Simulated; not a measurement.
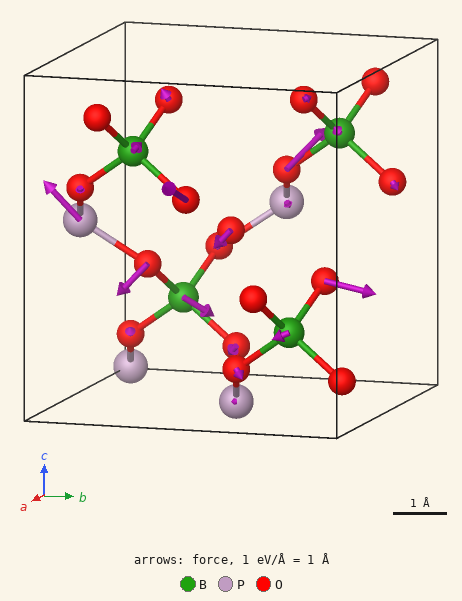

Starting geometry of a defect cell of composition B4P4O17 with the computed forces as purple arrows. The picture is a ball-and-stick view of the cell of the calculation (origin shifted), seen slightly off an axis.

Case: O interstitial, charge +0, atoms relaxed.

The calculation used DFT PBE, scalar-relativistic, plane waves, PAW. (plane-wave cutoff 420 eV; k-point mesh 2 × 2 × 2; occupations gaussian; smearing width 0.02 eV; mesh shifted by (0.5, 0.5, 0.5); no spin polarisation; atoms relaxed in a fixed cell; force threshold 0.02 eV/Å; at most 60 steps)

### What follows when this structure is relaxed?

It isn't relaxed: the largest force vector, on an O atom, is 1.40 eV/Å. The final displacements have little in common with the starting forces (cosine between the two patterns 0.28). The atom that moves furthest is an O atom (1.66 Å roughly along [1 −3 −1]). Largest moves by element: O 1.66 Å, P 0.38 Å, B 0.23 Å. The lattice vectors keep their values. Some distances before and after: O–P 3.015 → 1.593 Å, O–P 1.546 → 2.380 Å, O–O 1.990 → 1.430 Å, B–O 1.473 → 1.436 Å. New near contacts form: O–O (1.99 → 1.43 Å), O–P (3.02 → 1.59 Å). Near contacts open: O–P (1.55 → 2.38 Å). Bond angles that change, for instance: B–O–P 134.1° → 120.9°, O–B–O 108.3° → 95.3°, B–O–P 134.1° → 147.1°. Over 24 accepted moves (27 points after the start) the energy falls by 2.830 eV per cell of the calculation. Largest force component: 1.1 eV/Å at the start, 0.017 eV/Å at the end. The line search rejected the trial steps at points 6, 19, 26 of the run, counted from 0. Cost: 44 s on 4 threads of AMD EPYC 9R45 96-Core Processor (Zen 5) (shared host), peak memory 0.79 GiB.

Limits of the set-up: the periodic images lie only 6.3 Å apart, so the values are limited by the cell's size.
